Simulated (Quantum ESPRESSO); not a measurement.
## Relaxation of cell and atoms, with input and output: RuSi (part 4 of 4)

RuSi (2 atoms in the cell); Kohn-Sham DFT of a periodic cell, PBEsol, SSSP 1.3 efficiency PBE, no spin polarisation (Quantum ESPRESSO 7.5); cutoff 938.79 eV, 9×9×9 k-mesh, fermi-dirac of 0.05 eV. The structure derives from a Materials Project entry.

Geometry of the input (Å; fractional positions):
```
2.9161  0.0000  0.0000
0.0000  2.9161  0.0000
0.0000  0.0000  2.9161
Ru 0.0000  0.0000  0.0000
Si 0.5000  0.5000  0.5000
```

**Output, continued**
```
   -53.0399 -23.1824 -23.0132 -23.0078  10.5873  13.3755  14.5618  16.8297
    17.4824  18.3213  21.2793  22.9794  25.7897  27.8395  28.2530  31.8182

          k = 0.2226 0.3339 0.3339 (  1611 PWs)   bands (ev):

   -53.0374 -23.1126 -23.1073 -23.0071  10.4184  14.0596  14.3885  16.8228
    17.7081  17.9948  21.9706  22.2706  24.7535  27.4023  29.7187  30.9665

          k = 0.2226 0.3339 0.4453 (  1612 PWs)   bands (ev):

   -53.0324 -23.1697 -23.1022 -23.0005  10.8634  13.7296  14.1098  16.8908
    18.0426  18.9439  21.2796  21.5597  25.4842  26.5094  29.1989  30.7242

          k = 0.2226 0.4453 0.4453 (  1614 PWs)   bands (ev):

   -53.0275 -23.1618 -23.1610 -22.9940  11.0201  13.8404  13.9647  16.7909
    19.2705  19.3270  20.5313  21.0296  24.5599  26.2756  29.8592  30.1542

          k = 0.3339 0.3339 0.3339 (  1610 PWs)   bands (ev):

   -53.0298 -23.1030 -23.0962 -23.0962  10.9416  13.7880  13.7880  17.8952
    18.1594  18.1594  20.6267  23.6263  23.6263  27.8890  28.8449  28.8449

          k = 0.3339 0.3339 0.4453 (  1608 PWs)   bands (ev):

   -53.0249 -23.1576 -23.0931 -23.0890  11.3733  13.4491  13.4636  18.2621
    18.2776  19.7118  19.7858  22.0301  25.1480  26.9459  27.6413  29.1795

          k = 0.3339 0.4453 0.4453 (  1606 PWs)   bands (ev):

   -53.0200 -23.1500 -23.1492 -23.0838  11.7356  13.1828  13.2294  18.4156
    18.6446  19.9026  20.4684  21.9579  24.2751  26.4309  28.0944  28.2026

          k = 0.4453 0.4453 0.4453 (  1610 PWs)   bands (ev):

   -53.0151 -23.1425 -23.1416 -23.1416  12.3749  12.8392  12.8392  17.3492
    20.0985  20.0985  21.5072  23.0786  23.0786  26.6862  26.6862  27.1109

     the Fermi energy is    19.9426 ev

!    total energy              =    -199.83253317 Ry
     estimated scf accuracy    <          6.5E-14 Ry
     smearing contrib. (-TS)   =      -0.00023351 Ry
     internal energy E=F+TS    =    -199.83229966 Ry

     The total energy is F=E-TS. E is the sum of the following terms:
     one-electron contribution =     -54.65557787 Ry
     hartree contribution      =      39.82971596 Ry
     xc contribution           =     -26.04295194 Ry
     ewald contribution        =    -158.96348581 Ry

     convergence has been achieved in  11 iterations

     Forces acting on atoms (cartesian axes, Ry/au):

     atom    1 type  1   force =     0.00000000    0.00000000    0.00000000
     atom    2 type  2   force =     0.00000000    0.00000000    0.00000000

     Total force =     0.000000     Total SCF correction =     0.000000

     Computing stress (Cartesian axis) and pressure

          total   stress  (Ry/bohr**3)                   (kbar)     P=       -0.08
  -0.00000058   0.00000000   0.00000000           -0.08        0.00        0.00
   0.00000000  -0.00000058   0.00000000            0.00       -0.08        0.00
   0.00000000   0.00000000  -0.00000058            0.00        0.00       -0.08

=------------------------------------------------------------------------------=
   JOB DONE.
=------------------------------------------------------------------------------=
```

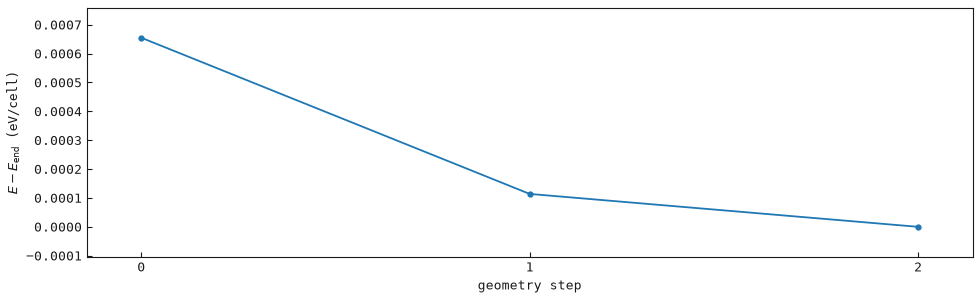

**Figure 1.** Progress of the relaxation, step by step (steps are counted from 0). Over 2 geometry steps the energy falls by 0.7 meV per cell of the calculation. All forces vanish by symmetry, so only the cell relaxes. No atom moves by more than 0.005 Å relative to the cell. Cell: a = b = c 2.916 → 2.911 Å (−0.2 %). Volume −0.5 %. Distances before and after: Ru1–Si2 2.525 → 2.521 Å. The space group stays Pm-3m (No. 221). (Atoms are counted from 1 in the order of the input.)

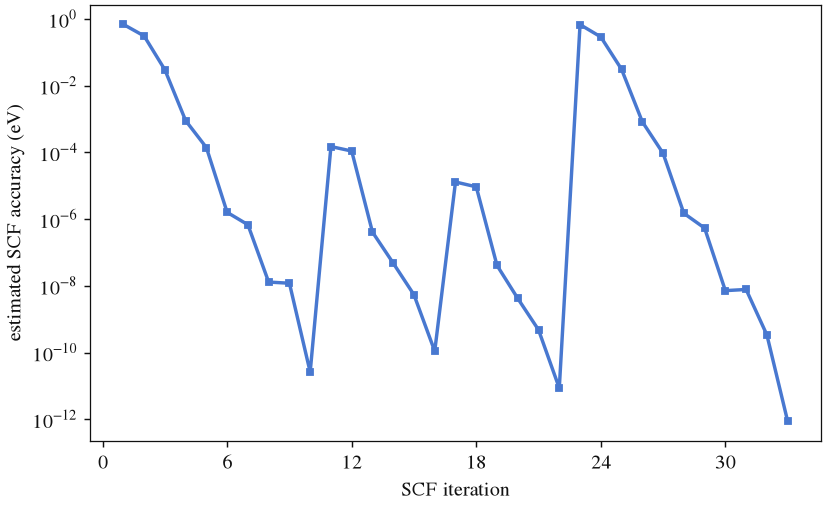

**Figure 2.** Convergence of the self-consistent field: estimated SCF accuracy against the iteration. The field takes 33 iterations in all.

**Summary**

```tsv
quantity	value
outcome	converged
space group (tolerance 0.01 Å)	Pm-3m (221)
electrons treated	20
free energy	−2718.8601 eV
Fermi energy	19.943 eV
gap on the k-point mesh	none (metallic)
pressure	−0.01 GPa
final volume	24.66 Å³
largest force (length of the vector) at the end	under 0.001 eV/Å
final cell	a = 2.911 Å, b = 2.911 Å, c = 2.911 Å, α = 90.00°, β = 90.00°, γ = 90.00°
wall time	46 s
peak memory	0.16 GiB
```

**Remarks**

Further notes kept with the run: potentials made for another functional. Points of doubt noted for this run: potentials made for another functional.

Hardware: one thread of Arm Neoverse V2. The host was shared with other jobs.
